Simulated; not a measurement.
Input of the run:

```
crystal:
  lattice:
    - [3.2260730557, 0.0, 0.0]
    - [-1.6130365278, 2.7938612207, 0.0]
    - [0.0, 0.0, 28.0594065705]
  atoms:
    - { symbol: Hf, position: [0.0, 0.0, 0.2672900434] }
    - { symbol: "N", position: [0.3333333333, 0.6666666667, 0.3151413606] }
    - { symbol: Hf, position: [0.6666666667, 0.3333333333, 0.3611188566] }
    - { symbol: "N", position: [0.0, 0.0, 0.4070963525] }
    - { symbol: Hf, position: [0.3333333333, 0.6666666667, 0.4549476698] }
    - { symbol: Hf, position: [0.6666666667, 0.3333333333, 0.5450523302] }
    - { symbol: "N", position: [0.0, 0.0, 0.5929036475] }
    - { symbol: Hf, position: [0.3333333333, 0.6666666667, 0.6388811434] }
    - { symbol: "N", position: [0.6666666667, 0.3333333333, 0.6848586394] }
    - { symbol: Hf, position: [0.0, 0.0, 0.7327099566] }
basis:
  ecutwfc: 420
kpoints:
  mp_grid: { grid: [12, 12, 1] }
hamiltonian:
  xc: pbe
scf:
  occupations: { method: gaussian, width: 0.1 }
output:
  forces: true
  eigenvalues: true
  write_density: true
  write_potential: true
  elf: true
  volumetric_format: npy
relax:
  adjacent_minimum: "off"
  f_tol: 0.02
  max_steps: 60
efield:
  axis: 3
  dipole_correction: true
  ramp_width: 0.04
```

Run as:
```bash
dft run input.yaml --threads 2 --pin off --max-ram 5632MiB --backend cpu --events-out ev --progress --plain --runs-dir out
```

What does the potential across the slab give for the work function?

The work function is 4.52 eV, the same on both faces. The two vacuum levels agree, so the slab has no net dipole along its normal. The outermost atoms are 13.0 Å apart, which leaves 15.1 Å of vacuum in a cell 28.1 Å high.

Spin-orbit coupling is left out, which matters for Hf.

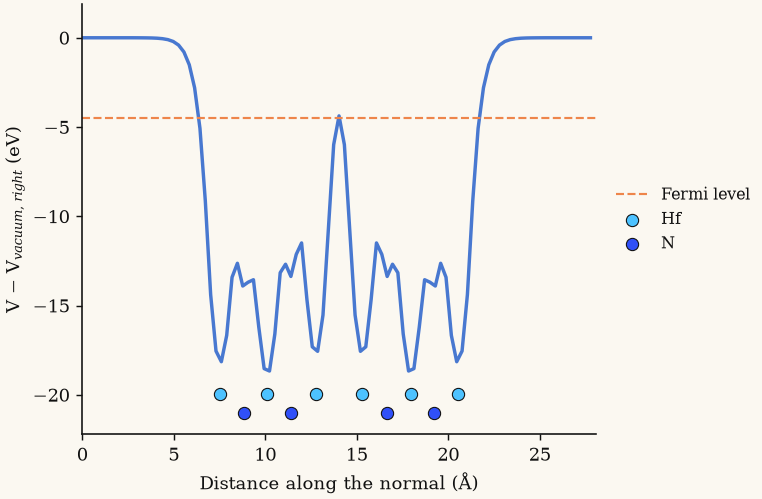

Plane-averaged electrostatic potential energy of an electron across the slab; circles at the bottom mark the heights of the atoms (positions after relaxation).

Cost: a run of the PBE relaxation behind this (10 atoms in its input) took 3.3 min (wall time) on 2 threads of Arm Neoverse V1, with a peak memory of 0.81 GiB. The host was shared, and the program was a development build.
